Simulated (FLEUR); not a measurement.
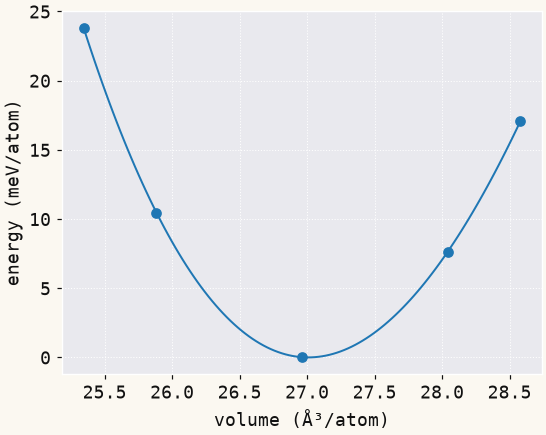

The figure shows the energy against volume.

Computed with FLEUR MaX-R8.1 (later development tree): all-electron LAPW DFT, no spin polarisation; energies at scaled volumes of the given cell, shape and fractions fixed, counted from the fit's minimum, third-order Birch-Murnaghan fit. Level: SCAN.

**For which of these solids was it computed?**
A. Ir, P6_3/mmc (No. 194)
B. Pd, P6_3/mmc (No. 194)
C. Sb, I4/mmm (No. 139)

C, Sb: energy from 0.02 meV/atom to 23.81 meV/atom, V0 27.01 Å³/atom, B0 66.3 GPa. The others give: Ir, energy from 1 meV/atom to 178 meV/atom, V0 13.94 Å³/atom, B0 406 GPa; Pd, energy from 0.40 meV/atom to 86.78 meV/atom, V0 14.81 Å³/atom, B0 190 GPa.

For Ir, limits of the calculation: the atomic fractions, and in a volume scan the shape, are frozen while scaling, which makes layered, chain and framework solids too stiff.

For Pd, limits of the calculation: the atomic fractions, and in a volume scan the shape, are frozen while scaling, which makes layered, chain and framework solids too stiff.

For Sb, limits of the calculation: the atomic fractions, and in a volume scan the shape, are frozen while scaling, which makes layered, chain and framework solids too stiff.
